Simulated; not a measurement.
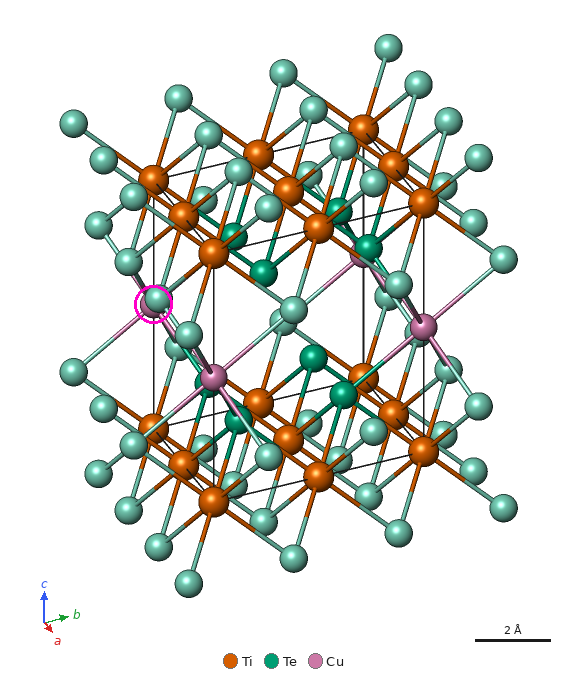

Drawn in the ball-and-stick manner and seen slightly off an axis. The conventional unit cell is outlined; an atom on or near a face, edge or corner is repeated at each equivalent position. Bonds that leave the box are completed with the atoms at their other ends, in fainter colours.

Unit-cell dimensions: a = 7.60 Å, b = 7.60 Å, c = 6.91 Å, α = 90.00°, β = 90.00°, γ = 120.00°.

Bond cut-offs: Cu–Te up to 3.51 Å, Te–Ti up to 3.50 Å (cut-off distances).

**What is the chemical formula?**

Ti$_{4}$CuTe$_{8}$. The cell holds 4 Ti, 1 Cu, 8 Te, counting shared atoms by their share.

**What is the Hermann-Mauguin symbol of the space group?**

P-3m1 (No. 164), with Ti on 3e, Ti on 1a, Te on 6i, Te on 2d and Cu on 1b.

**Give the coordination environment of Ti.**

Each Ti has six Te in an octahedral arrangement at about 2.8 Å.

**Describe the bonded network.**

The bonds build a three-dimensional framework.

Provenance: a structure based on an entry of the Crystallography Open Database. Earlier steps of the study may have refined or changed the cell and positions. The program was used for an electronic-structure calculation on it.

Cost: the r2SCAN single point behind this (13 atoms in its input) took 31 s (wall time) on 2 threads of Intel Xeon Platinum 8259CL (Skylake/Cascade Lake), with a peak memory of 1.8 GiB. The host was shared, so the time is rough. The program was a development build.
